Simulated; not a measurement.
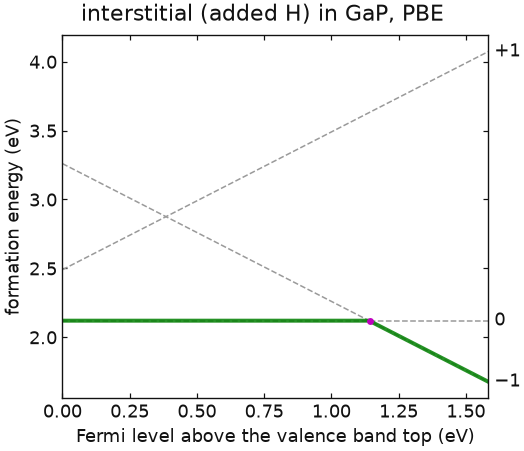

Formation energy of each charge state against the Fermi level for interstitial (added H) in GaP. The thick line follows the lowest charge state; the axis spans the host's computed gap.

The stable charge changes at 1.14 eV (0/−1) above the valence band top. Of the charges run, the lowest is 0 at the valence band top, 0 at mid-gap and −1 at the conduction band bottom, 1.58 eV higher. With the Fermi level at mid-gap the formation energy is 2.1 eV against the elements' standard states.

Method: charge states of a point defect in a periodic supercell, each relaxed, energies over the elements' standard states with the Fermi level at the host's valence band top, point-charge and potential alignment terms added, no band filling term, levels over that top; plane waves with PAW datasets; energies extrapolated to zero smearing. Level: PBE, allowed.

```
                   setting                                               value
   host atoms in supercell                                                   8
               wave cutoff                                              420 eV
                    k mesh                                               3×3×3
               occupations                                            Gaussian
            smearing width                                             0.01 eV
                   k shift                              (0, 0, 0) (mesh steps)
        start displacement                                                 0 Å
               defect kind                                        interstitial
           removed element                                                none
             added element                                                   H
              defect place  (0.5, 0.5, 0.5) (fraction of the host cell vector)
                  host gap                                            1.583 eV
static dielectric xx yy zz                               (12.85, 12.85, 12.85)
```

Cell as given: a = 3.893 Å, b = 3.893 Å, c = 3.893 Å, α = 60.00°, β = 60.00°, γ = 60.00°; 2 atoms.

Limits of the calculation: a crossing between the sampled k points may be missed; charged cell in a neutralising background; coarse k mesh; fractional moment from partly filled bands; narrow smearing for a metal; odd k mesh can miss points on the zone edge; potential alignment in doubt; small supercell; symmetry that the supercell leaves at the site kept.

Wall time of the runs: PBE single point (8 atoms), 1.4 s on 4 threads of Arm Neoverse V1; PBE relaxation (3 runs, 9 atoms), 2.7 to 6.3 s each on 4 threads of Intel Xeon at 2.6 GHz (Ice Lake). Launch command of the longest: `dft run input.yaml --threads 4 --pin off --max-ram 10240MiB --backend cpu --events-out ev --progress --plain --runs-dir out`. This isn't a like-for-like benchmark. The machines were shared, so the times are rough. The program was a development build.
